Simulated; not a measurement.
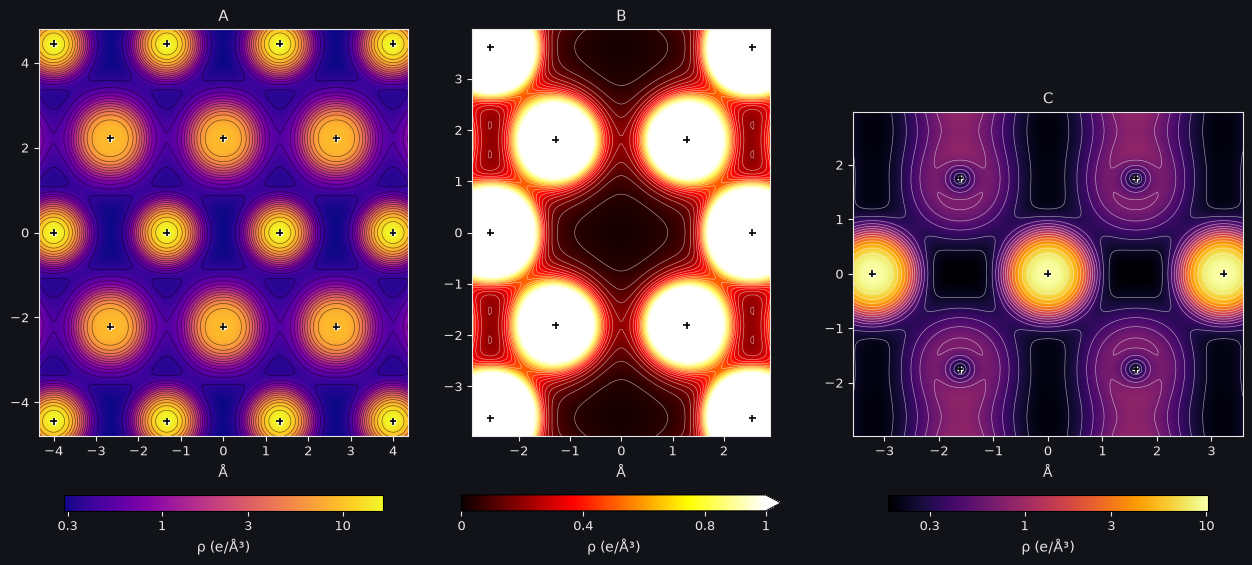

The valence pseudo-density of 3 systems, each on a plane through atoms (crosses mark nuclei in the plane).

Computed with an electronic-structure code, DFT PBE, scalar-relativistic, plane waves, PAW.

System 1: TiB₂, the (110) plane of the conventional cell. Space group P6/mmm; computed without spin polarisation.

System 2: VIr, the (101̄) plane of the conventional cell. Space group P4/mmm; changed on purpose from its base cell (volume × 0.91, shape and atoms relaxed); computed pressure about 32 GPa in this cell; computed without spin polarisation.

```cif
data_structure
_symmetry_space_group_name_H-M 'P 1'
_symmetry_Int_Tables_number 1
_cell_length_a 2.6661
_cell_length_b 2.6661
_cell_length_c 3.5565
_cell_angle_alpha 90.000
_cell_angle_beta 90.000
_cell_angle_gamma 90.000
_cell_volume 25.28
loop_
_atom_site_label
_atom_site_type_symbol
_atom_site_fract_x
_atom_site_fract_y
_atom_site_fract_z
_atom_site_occupancy
V1 V 0.50000 0.50000 0.50000 1
Ir1 Ir 0.00000 0.00000 0.00000 1
```

System 3: ZrO₂, the (011) plane of the conventional cell. Space group Fm-3m.

```
Zr O
1.0
     5.11580    0.00000    0.00000
     0.00000    5.11580    0.00000
     0.00000    0.00000    5.11580
Zr O
4 8
Direct
  0.00000 0.00000 0.00000
  0.50000 0.50000 0.00000
  0.50000 0.00000 0.50000
  0.00000 0.50000 0.50000
  0.25000 0.25000 0.25000
  0.75000 0.75000 0.25000
  0.75000 0.25000 0.75000
  0.25000 0.75000 0.75000
  0.75000 0.25000 0.25000
  0.25000 0.75000 0.25000
  0.25000 0.25000 0.75000
  0.75000 0.75000 0.75000
```

Q: Match each panel to its system.

A: Panel A is system 2, VIr: the plane holds V and Ir. V–Ir (2.59 Å): ρ is about 0.44 e/Å³ halfway. Panel B is system 3, ZrO₂: the plane holds Zr and O. Zr–O (2.22 Å): ρ at the midpoint is about 0.51 e/Å³. Panel C is system 1, TiB₂: the plane holds Ti and B. Ti–B (2.38 Å): the density is about 0.33 e/Å³ at the midpoint.

Wall-clock times: PBE cell relaxation (2 runs, 3 atoms), 11 to 22 s each; PBE fixed-volume relaxation (2 atoms), 19 s. They ran on one thread of Arm Neoverse N1 or Arm Neoverse V1. Launch command: `dft run input.yaml --threads 1 --pin off --max-ram 2560MiB --backend cpu --events-out ev --progress --plain --runs-dir out`. Each time covers all that its run computed. The hosts were shared with other jobs. The program was a development build.
